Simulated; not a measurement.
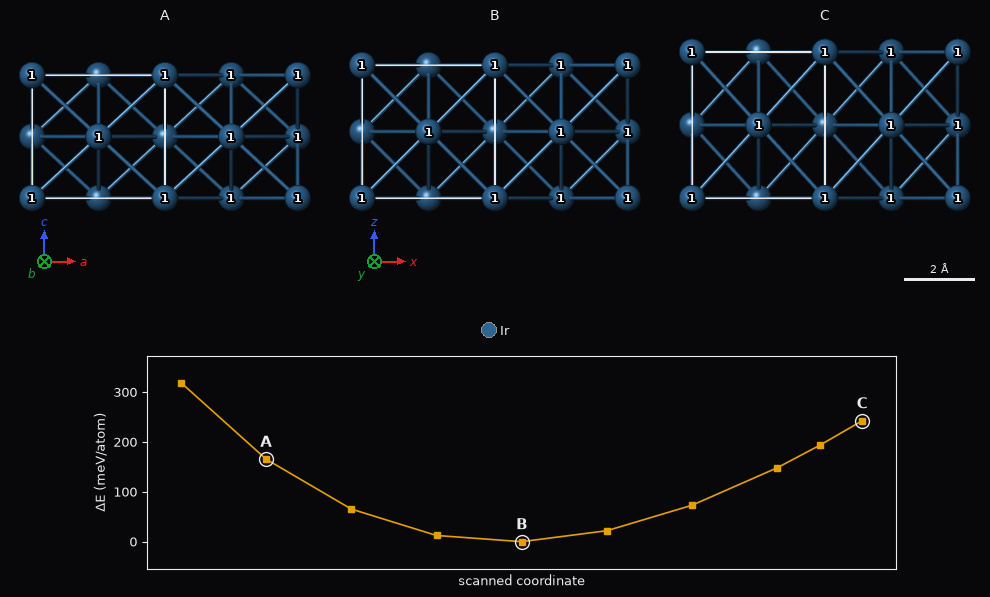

A scan of a crystal of Ir (Fm-3m) along one coordinate. x, y and z are the Cartesian axes of the input. Style: ball-and-stick. Shown: the conventional cell (4 times the calculation's cell), repeated 2 × 2 × 1 with one cell outlined, along the b axis. Lengths and directions refer to the drawn axes.

Method: DFT PBEsol, scalar-relativistic, plane waves, PAW. Set-up: plane-wave cutoff 420 eV; k-point mesh 22 × 22 × 22; occupations gaussian; smearing width 0.15 eV; no spin polarisation. Energies (free energies at the smearing named) are counted from the cell as listed in its source, which wasn't relaxed.

### Which coordinate changes from frame to frame?

The cell is strained along z alone, with the atoms kept at their fractional coordinates. In the frames the strain is −0.075 (A), 0.00 (B), 0.10 (C). Of the computed points the lowest is at the strain 0.00, 0 meV/atom. The unrelaxed reference is under a pressure of −2.6 GPa, which tilts the curve. The distortion takes the space group from Fm-3m to I4/mmm. At the strain −0.10 the cell of the drawing goes c 3.839 → 3.455 Å.

Time and hardware: 10 of the runs behind this (PBEsol single point) needed 3.3 to 19 s of wall time each (median 18 s), on one thread of Arm Neoverse V2 or Intel Xeon at 2.5 GHz (Skylake/Cascade Lake). The hosts were shared with other jobs. The program was a development build.
